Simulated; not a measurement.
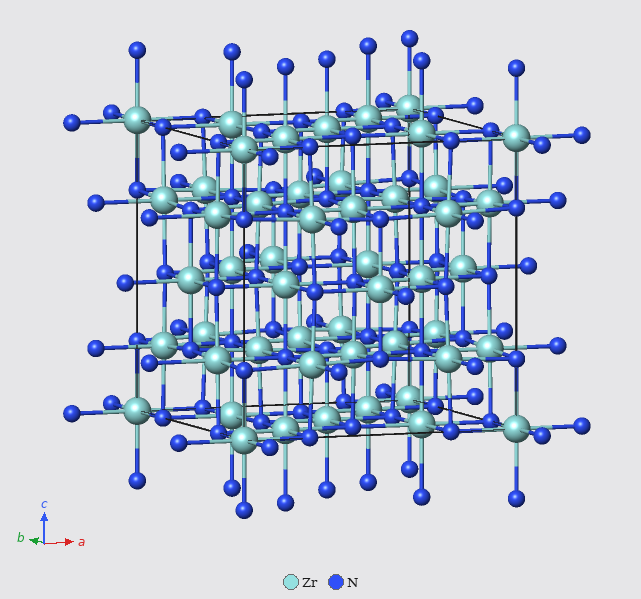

Crystal structure, ball-and-stick style, seen slightly off an axis. The conventional unit cell is drawn as a box. A few atoms beyond the faces are included.

The lattice constants are a = 9.189 Å, b = 9.189 Å, c = 9.189 Å, α = 90.00°, β = 90.00°, γ = 90.00°.

The bonds drawn are N–Zr up to 2.89 Å (cut-off distances).

The composition is Zr₇N₈.

Question: To which lattice type does it belong?

Answer: Face-centred cubic.

Question: What surrounds each Zr atom?

Answer: Six N in an octahedral arrangement at about 2.2 to 2.3 Å. Not all metal-metal contacts are counted.

Question: What kind of network do the bonds form?

Answer: The bonds build a three-dimensional framework.

The initial geometry was a structure listed in the Materials Project, repeated into a supercell with a point defect put in. The atoms were relaxed in a fixed cell with DFT PBE, scalar-relativistic, plane waves, PAW.

Timing: the PBE relaxation behind this (15 atoms in its input) took 27 s of wall time on 4 threads of AMD EPYC 7B13 (Zen 3), with a peak memory of 0.96 GiB. The host was shared, and the program was a development build.
